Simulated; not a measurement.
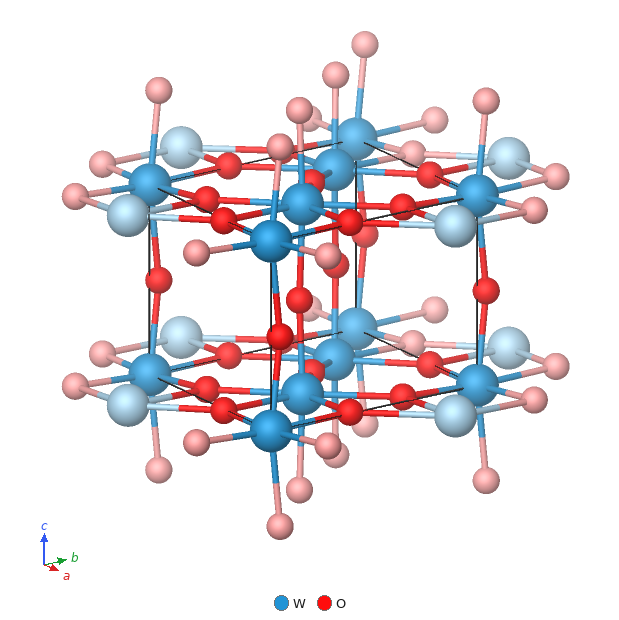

Ball-and-stick drawing of the structure, looking slightly off an axis. The unit cell is drawn as a box. Atoms just outside the outline that bond to atoms inside are added, in fainter colours.

W3O8, a = 6.05 Å, b = 6.05 Å, c = 3.78 Å, α = 90.00°, β = 90.00°, γ = 115.17°.

Calculation details: DFT PBEsol, scalar-relativistic, plane waves, PAW; 420 eV cutoff, an 8×8×10 sampling of the Brillouin zone, Gaussian smearing of 0.15 eV, no spin polarisation.

Predict the gap.

Answer. No gap: in this calculation bands cross the Fermi level.

What pressure does the calculation give for this cell?

Answer. The computed pressure is 0.2 GPa (compressed: it would expand). The stress isn't hydrostatic: its largest component is 1.3 GPa in size.

The structure was taken from a structure as deposited in the Crystallography Open Database. The cell was then strained or its atoms displaced on purpose. A calculation with the program used it as input.

At this level of theory the run's own cell isn't at rest (forces up to 2.8 eV/Å), so its distances can differ from those at equilibrium, the more so the softer the solid.

Cost: the PBEsol single point behind this (11 atoms in its input) took 67 s of wall time on 4 threads of Arm Neoverse V2, with a peak memory of 1.6 GiB. Command: `dft run input.yaml --threads 4 --pin off --max-ram 9216MiB --backend cpu --events-out ev --progress --plain --runs-dir out`. The host was shared with other jobs. The program was a development build.
